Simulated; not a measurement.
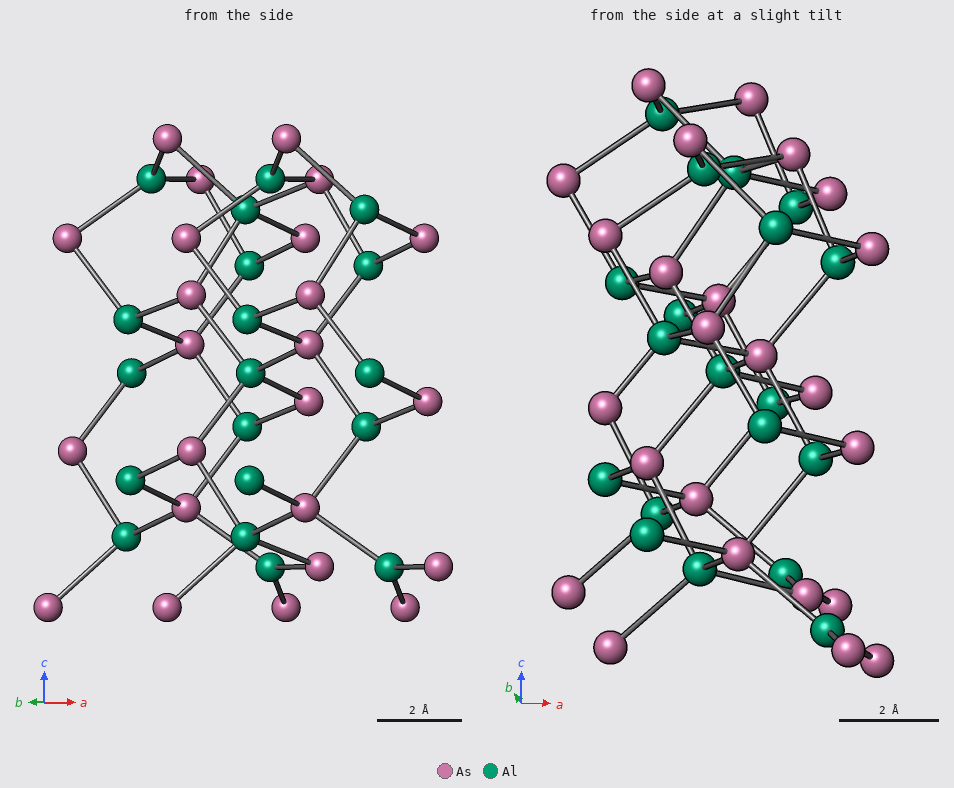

A ball-and-stick picture of a periodic slab, seen from the side and from the side at a slight tilt. The surface normal points up in side views; the vacuum is left out. 1×2 cells are drawn in the plane, with atoms at the edges repeated.

The cell holds 9 Al, 10 As. The slab was cut from bulk AlAs (F-43m).

What are the top and bottom terminations?

The top face ends in As, the bottom face in As. The two faces are alike.

Estimate the thickness.

About 11 Å from the lowest to the highest atom.

Which (hkl) is this?

(2 1 0).

Provenance: a structure based on an entry of the Crystallography Open Database, from which, or from its relaxed cell, a slab was cut. The atoms were relaxed in a fixed cell with the program, DFT PBEsol, scalar-relativistic, plane waves, PAW.

Timing: the PBEsol relaxation behind this (19 atoms in its input) took 3.3 min of wall time on 2 threads of AMD EPYC 9R45 (Zen 5), with a peak memory of 2 GiB. The host was shared with other jobs. The program was a development build.
